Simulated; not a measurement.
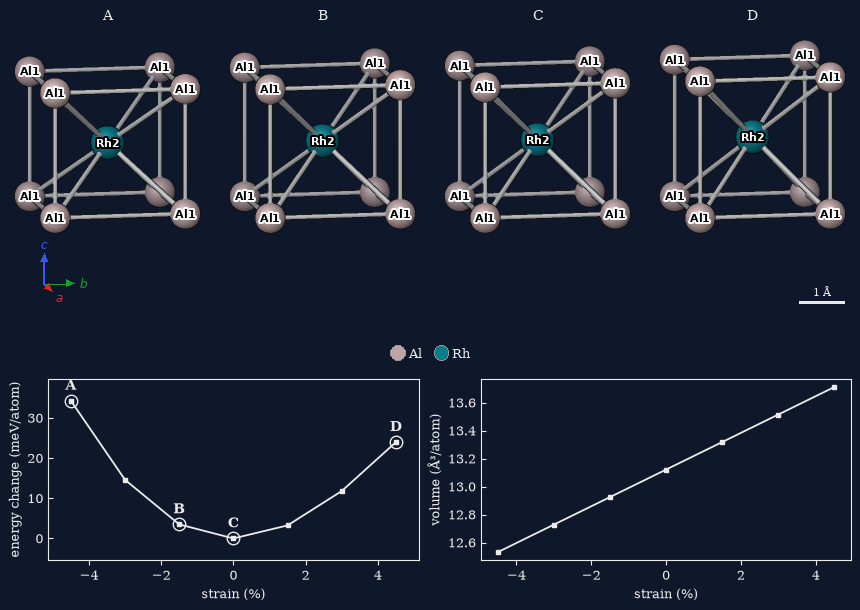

Members of a series of calculations on crystalline AlRh (set up in Pm-3m), marked on the first curve. Style: ball-and-stick. Shown: the cell of the calculation, slightly off an axis.

These are results of DFT PBEsol, scalar-relativistic, plane waves, PAW, not measurements. (plane-wave cutoff 420 eV; k-point mesh 14 × 14 × 14; occupations gaussian; smearing width 0.1 eV; no spin polarisation)

### Describe the series.

Strain along c alone, the other axes held, atoms relaxed. A (strain −4.5 %): energy change 34.3 meV/atom, volume 12.53 Å³ per atom. B (strain −1.5 %): energy change 3.5 meV/atom, volume 12.92 Å³ per atom. C (strain 0.0 %): energy change 0.0 meV/atom, volume 13.12 Å³ per atom. D (strain 4.5 %): energy change 24.0 meV/atom, volume 13.71 Å³ per atom. The rest compares A with D. Cell: a = b unchanged at 2.972 Å, c 2.838 → 3.105 Å (+9.4 %). Volume +9.4 %. Some distances before and after: Al–Al 2.838 → 3.105 Å, Rh–Rh 2.838 → 3.105 Å, Al–Rh 2.536 → 2.613 Å.

Timing: 7 of the runs behind this (PBEsol single point; inputs of 2 atoms) took 2 to 4.1 s of wall time each (median 3.8 s), on one thread (processor not recorded). The program was a development build.
